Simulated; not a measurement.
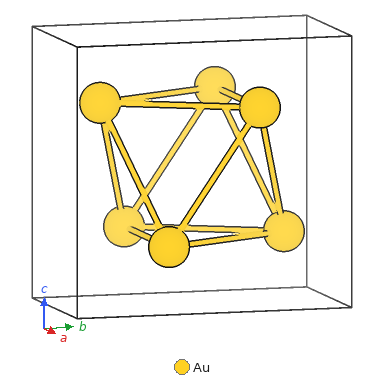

System: Au, space group Cmcm (No. 63). The picture shows the conventional cell.

Starting cell:
```xyz
2
Lattice="1.4113 -2.5559 0.0000 1.4113 2.5559 0.0000 0.0000 0.0000 4.8932" Properties=species:S:1:pos:R:3 pbc="T T T"
Au    1.4113    0.8451    1.2233
Au    1.4113   -0.8451    3.6699
```

Method: plane-wave DFT, no spin polarisation; energies at scaled volumes of the given cell, shape and fractions fixed, counted from the fit's minimum, third-order Birch-Murnaghan fit. Level: PBEsol.

- k mesh: 11×11×6
- occupations: Fermi–Dirac
- smearing width: 0.05 eV
- potentials: built-in PAW
- wave cutoff: 420 eV
- density cutoff: 1680 eV

Describe the result: the energy and pressure against volume. The volume takes the values 16.59, 16.94, 17.30, 17.65, 18.00, 18.36, 18.71 Å³/atom.

A third-order Birch–Murnaghan fit gives V0 = 17.07 Å³/atom, B0 = 172 GPa and B′ = 5.8. The energy is 7.62 meV/atom at volume 16.59 Å³/atom and 68.88 meV/atom at 18.71 Å³/atom; the lowest computed point is at volume 16.94 Å³/atom (0.48 meV/atom). The pressure falls from 5.29 GPa at volume 16.59 Å³/atom to −12.10 GPa at 18.71 Å³/atom, and changes sign near 17.07 Å³/atom.

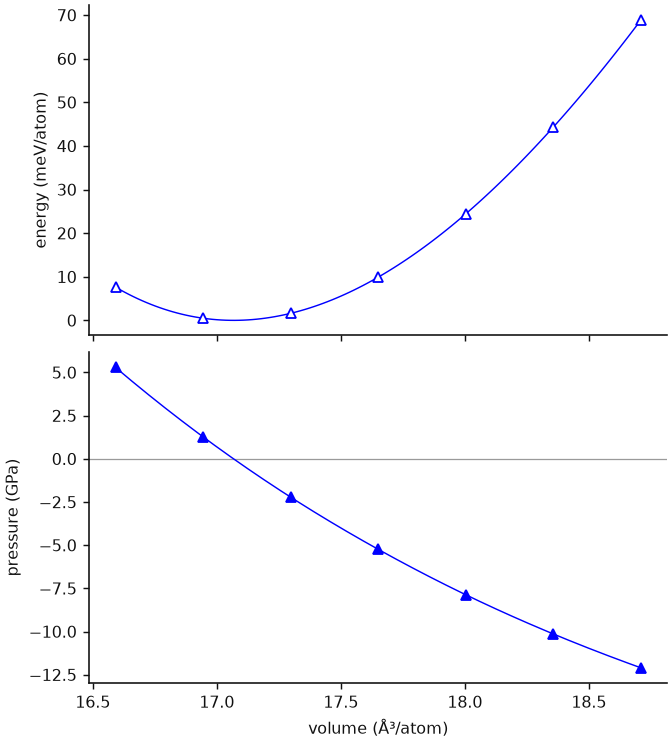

Note: spin-orbit coupling left out, heavy elements; the atomic fractions, and in a volume scan the shape, are frozen while scaling, which makes layered, chain and framework solids too stiff.

The PBEsol equation of state behind this (2 atoms in its input) took 35 s on 2 threads of Intel Xeon at 2.5 GHz (Skylake/Cascade Lake). The host was shared, so the time is rough. The program was a development build.
